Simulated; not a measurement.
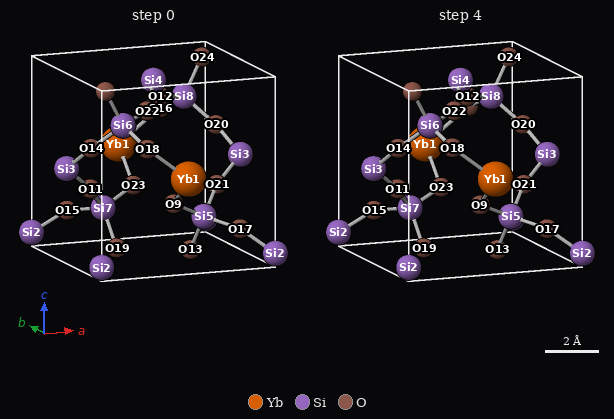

The structure of a defect cell of composition YbSi7O16 (cell charge −2) before (left) and after (right) a relaxation, at one scale.

Style: ball-and-stick. Shown: the cell of the calculation, slightly off an axis.

Theory: DFT PBE+U, scalar-relativistic, plane waves, PAW.

Input file:
```yaml
crystal:
  lattice:
    - [-5.0262973975, 5.0262973975, 0.0]
    - [5.0262973975, 5.0262973975, 0.0]
    - [0.0, 0.0, -7.3717410235]
  atoms:
    - { symbol: Yb, position: [0.5, 0.0, 0.4999154859], spin: 1.0 }
    - { symbol: Si, position: [1.0, 0.0, 0.0726205517] }
    - { symbol: Si, position: [1.0, 0.5, 0.5000549837] }
    - { symbol: Si, position: [0.5, 0.5, -0.0725910049] }
    - { symbol: Si, position: [0.706799152, 0.2936013832, 0.234160496] }
    - { symbol: Si, position: [0.2064601736, 0.2067572851, 0.7658302509] }
    - { symbol: Si, position: [0.293200848, 0.7063986168, 0.234160496] }
    - { symbol: Si, position: [0.7935398264, 0.7932427149, 0.7658302509] }
    - { symbol: O, position: [0.5092391959, 0.2334923862, 0.3268296068] }
    - { symbol: O, position: [0.0921507283, 0.1750119019, 0.9587519155] }
    - { symbol: O, position: [0.1659277887, 0.5737576702, 0.3684459809] }
    - { symbol: O, position: [0.6023985139, 0.6618997318, 0.8045008747] }
    - { symbol: O, position: [0.6751095957, 0.4079046334, 0.0412236647] }
    - { symbol: O, position: [0.0737527103, 0.3340899143, 0.6316717807] }
    - { symbol: O, position: [0.1618065394, 0.897526209, 0.19556667] }
    - { symbol: O, position: [0.7334591019, 0.9907458512, 0.6730175396] }
    - { symbol: O, position: [0.8381934606, 0.102473791, 0.19556667] }
    - { symbol: O, position: [0.2665408981, 0.0092541488, 0.6730175396] }
    - { symbol: O, position: [0.3248904043, 0.5920953666, 0.0412236647] }
    - { symbol: O, position: [0.9262472897, 0.6659100857, 0.6316717807] }
    - { symbol: O, position: [0.8340722113, 0.4262423298, 0.3684459809] }
    - { symbol: O, position: [0.3976014861, 0.3381002682, 0.8045008747] }
    - { symbol: O, position: [0.4907608041, 0.7665076138, 0.3268296068] }
    - { symbol: O, position: [0.9078492717, 0.8249880981, 0.9587519155] }
  host:
    lattice:
      - [-2.5131486988, 2.5131486988, 3.6858705117]
      - [2.5131486988, -2.5131486988, 3.6858705117]
      - [2.5131486988, 2.5131486988, -3.6858705117]
    atoms:
      - { symbol: Si, position: [0.0, 0.0, 0.0] }
      - { symbol: Si, position: [0.75, 0.25, 0.5] }
      - { symbol: O, position: [0.375, 0.217478609, 0.342478609] }
      - { symbol: O, position: [0.967478609, 0.625, 0.842478609] }
      - { symbol: O, position: [0.782521391, 0.125, 0.157521391] }
      - { symbol: O, position: [0.875, 0.032521391, 0.657521391] }
total_charge: -2
basis:
  ecutwfc: 420
  xc_grid: 2
kpoints:
  mp_grid: { grid: [2, 2, 2], shift: [0.5, 0.5, 0.5] }
hamiltonian:
  xc: pbe
  hubbard: { sites: [{ species: Yb, l: f, u_eff: 6.0 }] }
scf:
  occupations: { method: gaussian, width: 0.02 }
  lower_state_search: "off"
output:
  forces: true
  stress: false
  eigenvalues: true
  populations: true
  hubbard: { sites: [{ species: Yb, l: f }] }
  charged_corrections:
    defect_position: [0.5, 0.0, 0.5]
    epsilon: [[3.8795, 0.0, 0.0], [0.0, 3.8795, 0.0], [0.0, 0.0, 4.0911]]
  write_density: true
  write_potential: true
  elf: true
  volumetric_format: npy
magnetization:
  spin_polarized: true
relax:
  adjacent_minimum: "off"
  f_tol: 0.03
  max_steps: 40
checkpoint:
  read: start.run
  write: ck
  compress: false
  write_wavefunctions: false
  write_every: 100000
```

Launched with:
```bash
dft run input.yaml --threads 8 --pin off --max-ram 16384MiB --backend cpu --events-out ev --progress --plain --runs-dir out
```

Q: What changed between the two?

A: The largest moves, 0.10 Å, are those of O9, O16, O18 and O23. O18 goes along [−3 0 2]. Si and Yb stay in place. The lattice vectors keep their values. Some distances before and after: Yb1–O16 2.094 → 2.194 Å, Si5–O9 1.619 → 1.571 Å. Among the angles between lasting bonds that change: Yb1–O16–Si8 119.6° → 116.5°, O16–Si8–O24 112.0° → 109.2°, O12–Si8–O16 110.0° → 112.5°. The energy falls by 0.482 eV per cell of the calculation in 4 geometry steps. The largest force component goes from 2.3 to 0.019 eV/Å. The program noted that the starting moments weren't kept. The run took 16 s on 8 threads of Arm Neoverse V2, with other jobs on the host, peak memory 1 GiB.

Limits of the set-up: the periodic images lie only 7.1 Å apart, so the values are limited by the cell's size; the cell is charged, on a uniform background, and energies carry no finite-size correction.
